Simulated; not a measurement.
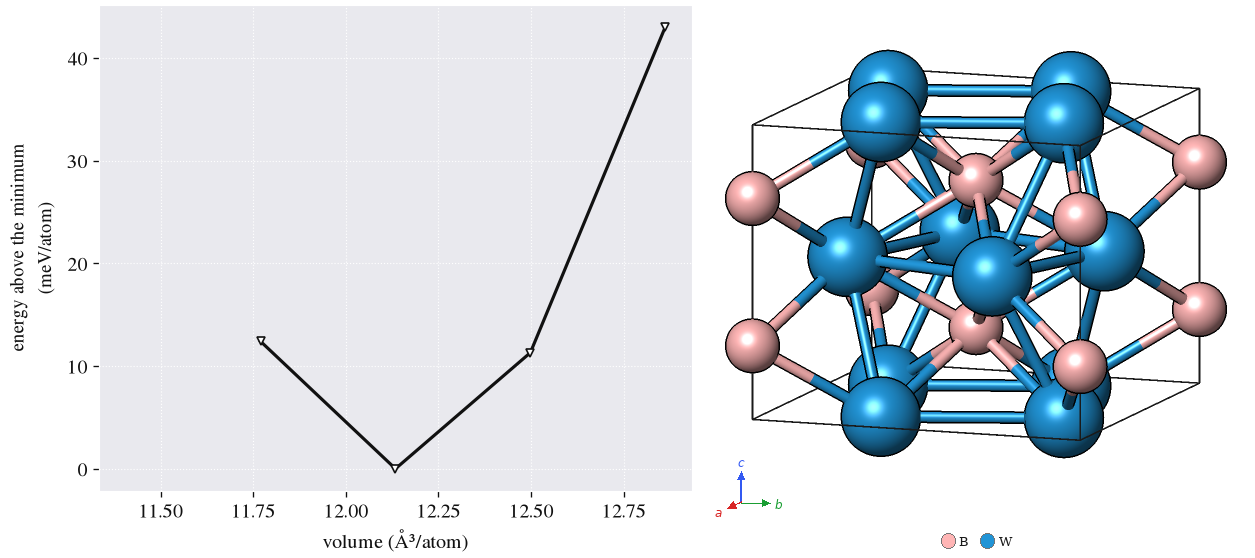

The picture above shows the energy above the minimum against volume for BW₂, space group I4/mcm (No. 140). The conventional cell is drawn beside the plot.

Cell as given: a = 4.579 Å, b = 4.579 Å, c = 4.579 Å, α = 105.61°, β = 105.61°, γ = 117.50°; 6 atoms.

Method: third-order Birch-Murnaghan fit to density functional energies at scaled volumes of the given relaxed cell, shape and atoms relaxed at each volume (as far as symmetry leaves them free); energies count from the fitted minimum; plane waves with PAW datasets, Γ-centred k mesh. Level: PBEsol, no spin polarisation.

- wave cutoff: 420 eV
- k mesh: 10×10×10
- occupations: Gaussian
- smearing width: 0.1 eV

The point at volume 11.406 Å³/atom is left out of the plot. What does the calculation give there?

```tsv
volume (Å³/atom)	energy above the minimum (meV/atom)
11.406	52.7
```

Time and hardware: 5 of the runs behind this (inputs of 6 atoms) took 25 to 43 s of wall time each (median 33 s), on 2 threads of Arm Neoverse V2 or Intel Xeon Platinum 8375C (Ice Lake). The hosts were shared, so the times are rough. The program was a development build.
